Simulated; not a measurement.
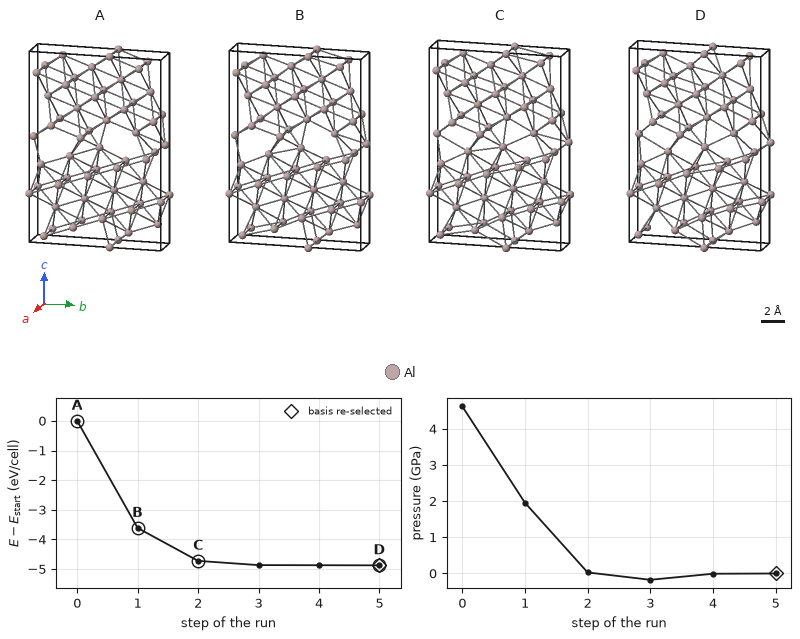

Frames of a relaxation of an interface cell of composition Al, marked on the history of the run. The picture is a ball-and-stick view of the cell of the calculation (origin shifted), seen slightly off an axis.

Case: symmetric tilt boundary Sigma 9 (4 1 1), mirror between planes, shift [0, 0.5].

The calculation used DFT PBE, scalar-relativistic, plane waves, PAW. Set-up: plane-wave cutoff 420 eV; k-point mesh 12 × 4 × 2; occupations gaussian; smearing width 0.1 eV; no spin polarisation; cell relaxed at fixed a, b, alpha, beta, gamma; force threshold 0.02 eV/Å; at most 60 steps.

> What happens along the run?

The largest moves relative to the cell, 0.50 Å, are those of Al atoms. The volume changes by +1.7 %, with a unchanged at 2.858 Å, b unchanged at 12.124 Å, c 17.446 → 17.740 Å (+1.7 %). Near-neighbour distances that change, for instance: Al–Al 3.718 → 3.052 Å, Al–Al 2.858 → 3.431 Å, Al–Al 2.250 → 2.717 Å, Al–Al 2.858 → 3.061 Å. Over 4 accepted moves (5 points after the start) the energy falls by 4.873 eV per cell of the calculation. The largest force component goes from 3.9 to 0.0067 eV/Å. The pressure goes from 4.62 to 0.00 GPa. The SCF was repeated once at an unchanged geometry on a basis and grid sized afresh for the cell, which shifted the energy by 4.7 meV per cell of the calculation at most. Energy changes below include the shifts from bases selected anew. From step 0 to 1: Al atoms move most (0.17 Å), volume +0.3 %, energy −3.613 eV per cell of the calculation. From step 1 to 2: Al atoms move most (0.20 Å), volume +1.5 %, energy −1.110 eV per cell of the calculation. From step 2 to 5: Al atoms move most (0.17 Å), volume −0.1 %, energy −0.151 eV per cell of the calculation.

| step | E − E(0), meV/atom | largest force component, eV/Å | pressure, GPa | volume, Å³/atom | note |
| --- | --- | --- | --- | --- | --- |
| 0 | 0.00 | 3.9262 | 4.62 | 16.791 |  |
| 1 | -100.35 | 1.5812 | 1.96 | 16.840 |  |
| 2 | -131.18 | 0.4811 | 0.03 | 17.096 |  |
| 3 | -135.13 | 0.0477 | -0.18 | 17.118 |  |
| 4 | -135.23 | 0.0067 | -0.01 | 17.073 |  |
| 5 | -135.36 | 0.0067 | 0.00 | 17.073 | same geometry, new basis |

Cost: the PBE cell relaxation behind this (36 atoms in its input) took 19 min of wall time on 4 threads of AMD EPYC (Zen 3), with a peak memory of 2.5 GiB. Launch command: `dft run input.yaml --threads 4 --pin off --max-ram 11264MiB --backend cpu --events-out ev --progress --plain --runs-dir out`. The host was shared, so the time is rough. The program was a development build.
